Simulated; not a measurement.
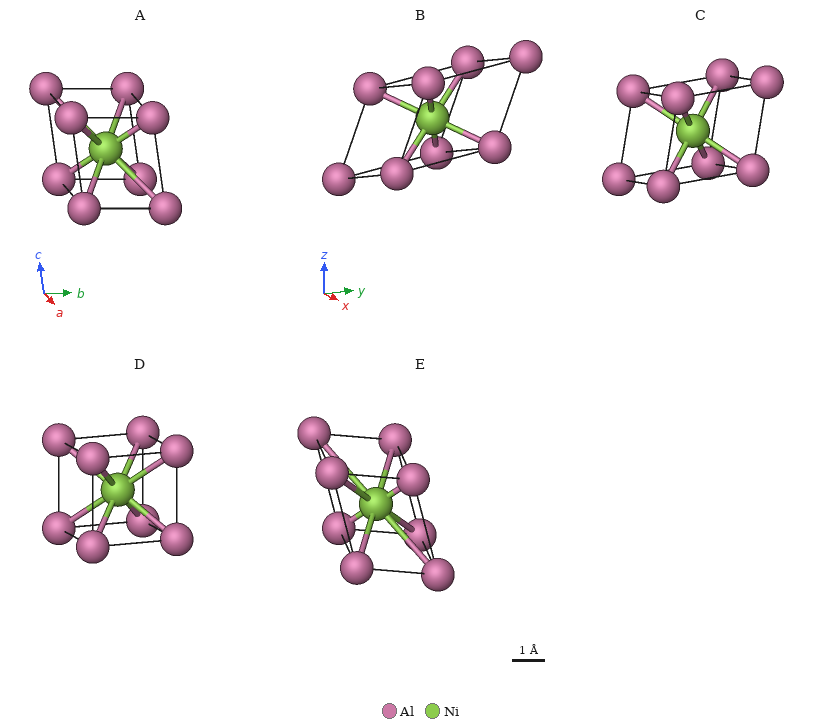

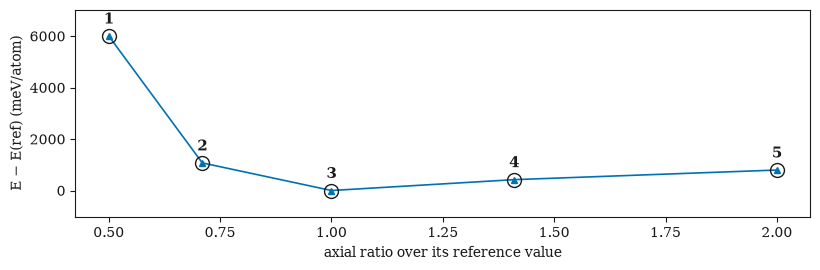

Energy scan for crystalline AlNi (Pm-3m), in which the ratio of the cell's length along [111] to its lengths across, counted as 1 for the reference, is changed at fixed volume (a trigonal path), with the atoms kept at their fractional coordinates. x, y and z are the Cartesian axes of the input. The frames are shuffled; the numbered points of the plot belong to them. Style: ball-and-stick. Shown: the cell of the calculation, slightly off an axis.

The calculation used DFT PBEsol, scalar-relativistic, plane waves, PAW. Set-up: plane-wave cutoff 420 eV; k-point mesh 18 × 18 × 18; occupations gaussian; smearing width 0.15 eV; no spin polarisation. Energies (free energies at the smearing named) are counted from the cell as listed in its source, which wasn't relaxed.

Question: Which frame belongs to which numbered point?

Answer: Point 1 is frame E (the relative ratio 0.50, 6004 meV/atom); 2 is frame A (the relative ratio 0.71, 1073 meV/atom); 3 is frame D (the relative ratio 1.00, 0 meV/atom); 4 is frame C (the relative ratio 1.41, 421 meV/atom); 5 is frame B (the relative ratio 2.00, 795 meV/atom). Of the computed points the lowest is at the relative ratio 1.00, 0 meV/atom. The end points stand at 6004 meV/atom (0.50) and 795 meV/atom (2.00). The unrelaxed reference is under a pressure of −3.2 GPa. The distortion takes the space group from Pm-3m to R-3m, except for Fm-3m at 2.00. At the relative ratio 2.00 the cell of the drawing goes a 2.881 → 3.234 Å, b 2.881 → 3.234 Å, c 2.881 → 3.234 Å, α 90.0° → 60.0°, β 90.0° → 60.0°, γ 90.0° → 60.0°.

Cost: 5 of the runs behind this (PBEsol single point; inputs of 2 atoms) needed 3.2 to 17 s of wall time each (median 13 s), on one thread of Arm Neoverse V2 (where recorded). Launch command of the longest: `dft run input.yaml --threads 1 --pin off --max-ram 1228MiB --backend cpu --events-out ev --progress --plain --runs-dir out`. Some hosts were shared with other jobs. The program was a development build.
